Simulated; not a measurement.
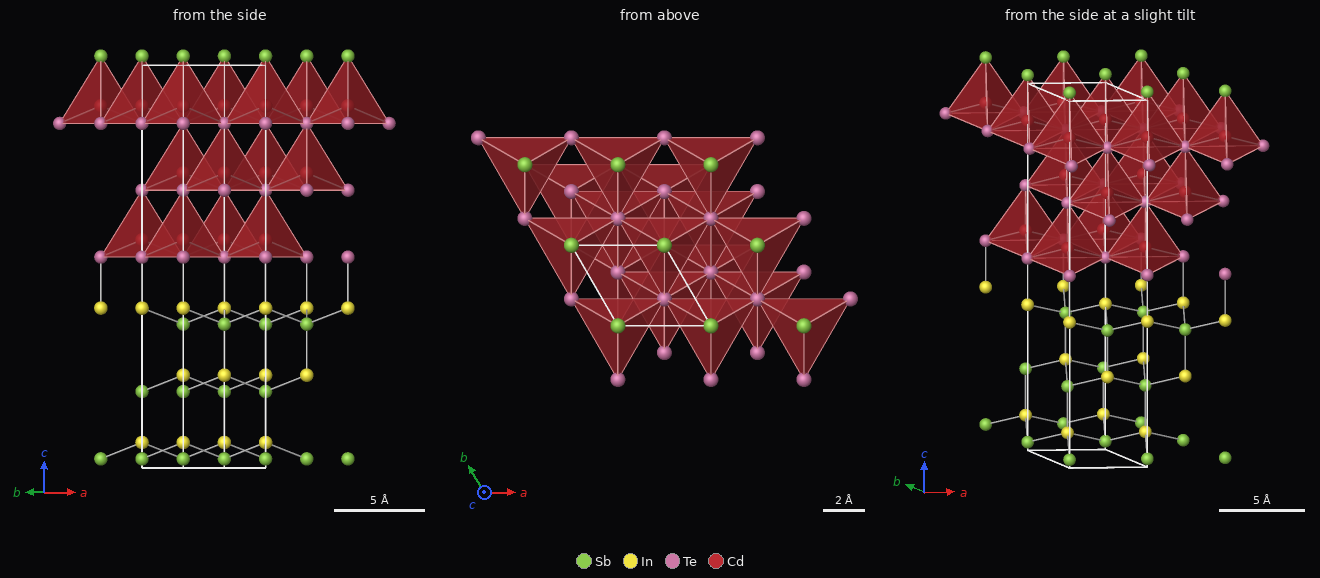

A polyhedral picture of a periodic stack of two materials, seen from the side, from above and from the side at a slight tilt; the box is the simulation cell in a reduced setting, and 2×2 cells are drawn in the plane (a layer on the cell's face shows at both ends).

Question: What is joined to what, and on which faces?

Answer: InSb (1 1 1) (F-43m, 6 atoms) and CdTe (1 1 1) (F-43m, 6 atoms).

Question: Give the in-plane cell and the period of the stack.

Answer: The in-plane vectors are 4.61 and 4.61 Å long, those of InSb, to which CdTe is strained; the stack repeats after 22.6 Å.

The atoms and the stacking vector were relaxed with DFT PBEsol, scalar-relativistic, plane waves, PAW, the in-plane cell held. The two parents, named as they started, are listed structures, not always the stable forms, and thin layers can change their stacking on relaxation.

Timing: a run of the PBEsol cell relaxation behind this (12 atoms in its input) took 12 min on 2 threads of Intel Xeon Platinum 8259CL (Skylake/Cascade Lake), with a peak memory of 2 GiB. The host was shared, so the time is rough. The program was a development build.
